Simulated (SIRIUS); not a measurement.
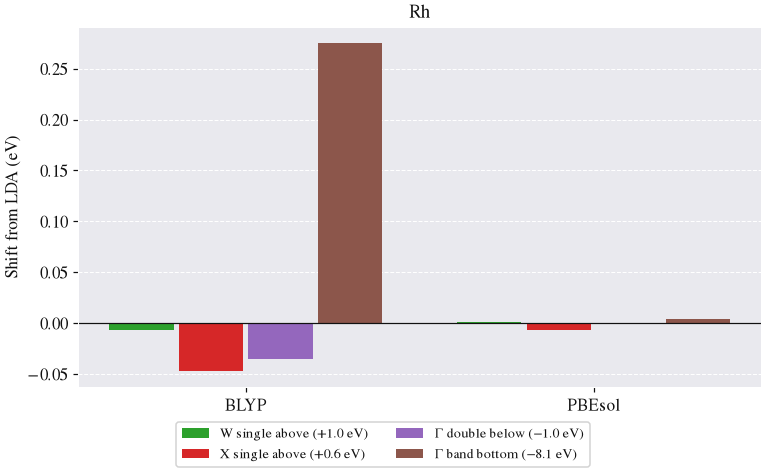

Levels near the Fermi level of fcc Rh, space group Fm-3m, 1 atom in the primitive cell (cubic a = 3.796 Å), a metal, by three methods on one cell, as shifts from LDA. Each level is counted from the Fermi level of its run and named by k point, degeneracy (spin aside) and side; the legend gives its LDA energy; the band bottom is the lowest valence level above the core-like shells.

Which method departs most from LDA, and how?

BLYP: it moves W single above by −0.01 eV, X single above by −0.05 eV, Γ double below by −0.04 eV and Γ band bottom by +0.27 eV. At these levels the other method stays within 0.01 eV of LDA.

How does the occupied bandwidth compare?

The Fermi level lies 8.11 eV (LDA), 7.83 eV (BLYP) and 8.10 eV (PBEsol) above the band bottom.

```
method  W single above (eV)  X single above (eV)  Γ double below (eV)  Γ band bottom (eV)
   LDA                 0.98                 0.55                −1.02               −8.11
  BLYP                 0.98                 0.50                −1.05               −7.83
PBEsol                 0.98                 0.54                −1.02               −8.10
```

Settings. LDA: all-electron FP-LAPW, 12×12×12 k mesh, Fermi-Dirac smearing of 0.05 eV (SIRIUS). BLYP: all-electron FP-LAPW, 12×12×12 k mesh, Fermi-Dirac smearing of 0.05 eV (SIRIUS 7.12.0). PBEsol: all-electron FP-LAPW, 12×12×12 k mesh, Fermi-Dirac smearing of 0.05 eV (SIRIUS 7.12.0). No run carries moments or holds spin-orbit coupling.

The Fermi levels are those of this mesh and smearing.

Wall time of the runs: LDA equation of state, 19 s on one thread of Arm Neoverse V2; PBEsol single point, 24 s on one thread of Arm Neoverse V1; BLYP equation of state, 26 s on one thread of Arm Neoverse V1. The times give a sense of scale, and aren't a controlled comparison. The hosts were shared, so the times are rough.
